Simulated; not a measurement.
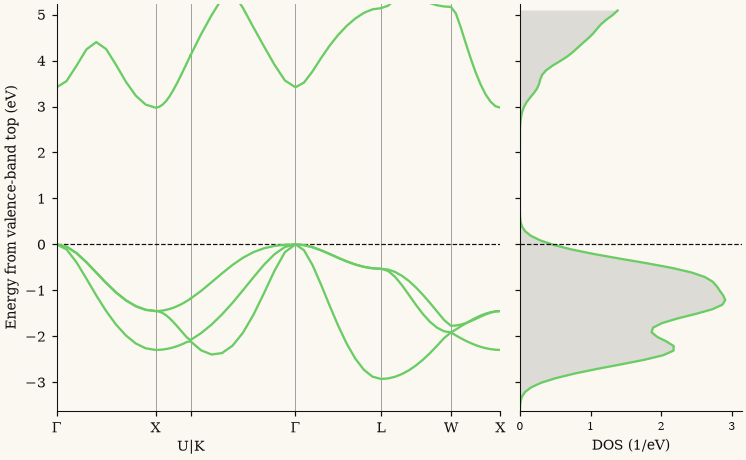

Band structure and density of states. Energies are counted from the top of the valence band. The DOS curve is built from the levels of the k mesh with Gaussians 0.55 eV wide, which also blur the band edges; ripples of that width can come from the mesh.

Which system does the plot belong to?
A. antifluorite-type Li$_{2}$Se, space group Fm-3m, 3 atoms in the primitive cell, relaxed with r2SCAN (cubic a = 5.987 Å); PBE
B. zincblende CaSe, space group F-43m, 2 atoms in the primitive cell (cubic a = 6.600 Å); LDA
C. fluorite-type HfO$_{2}$, space group Fm-3m (No. 225), 3 atoms in the primitive cell (cubic a = 5.115 Å); r2SCAN+U

A. The material is gapped. The gap along this path is 2.97 eV and indirect, from the valence-band top at Γ to the conduction-band bottom at X; the smallest direct gap is 3.42 eV, at Γ. Three bands meet at the valence-band top at Γ: it is triply degenerate (spin aside). The direct gaps are 3.42 eV at Γ and 4.42 eV at X. A face-centred cubic lattice: the path Γ–X–U|K–Γ–L–W–X runs through the special points of its Brillouin zone.

Method: PBE, built-in PAW set, no spin polarisation, no spin-orbit coupling, 8×8×8 k mesh, 420 eV cutoff, Fermi-Dirac smearing of 0.02 eV.

Spin-orbit coupling is left out, which matters for Se. LDA, GGA and most meta-GGA functionals understate gaps. The cell comes from a database of computed structures, and whether it is the stable form of this composition wasn't checked.

Timing: 3 timed runs behind this (inputs of 2 to 3 atoms) took 1.8 to 5.5 s of wall time each, on 2 threads of various AMD EPYC and Arm Neoverse processors. For example: PBE band structure, 1.8 s. Launch command of the longest: `dft run input.yaml --threads 2 --pin off --max-ram 5632MiB --backend cpu --events-out ev --progress --plain --runs-dir out`. The hosts were shared, and the program was a development build.
